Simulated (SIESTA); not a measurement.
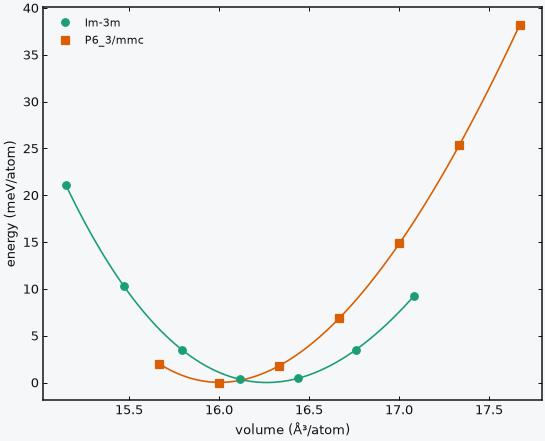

Calculation (SIESTA 5.4.2): DFT in numerical atomic orbitals with pseudopotentials, no spin polarisation; energies at scaled volumes of the given cell, shape and fractions fixed, counted from the fit's minimum, third-order Birch-Murnaghan fit. Level: LDA.

```
       setting                                                                     value
   occupations                                                               Fermi–Dirac
smearing width                                                                   0.05 eV
    potentials  PseudoDojo 0.4 standard, converted to PSML, two zetas on semicore shells
```

Energy against volume, with one curve for each structure, for Al. Each energy curve has its own zero, so the curves don't rank the structures.

Settings that differ: Im-3m: k mesh 12×12×12; P6_3/mmc: k mesh 11×11×6.

The fitted equilibrium volumes, smallest first, are P6_3/mmc 16.003, Im-3m 16.265 Å³/atom. The fitted bulk moduli, smallest first, are Im-3m 78.2, P6_3/mmc 86.4 GPa.

Keep in mind: mulliken charges mean little with such far-reaching orbitals.

Cost: of two timed runs behind this (LDA equation of state), the shorter took 4.1 min of wall time and the longer 7.8 min, on one thread of Arm Neoverse V1. The hosts were shared with other jobs, which can slow a run.
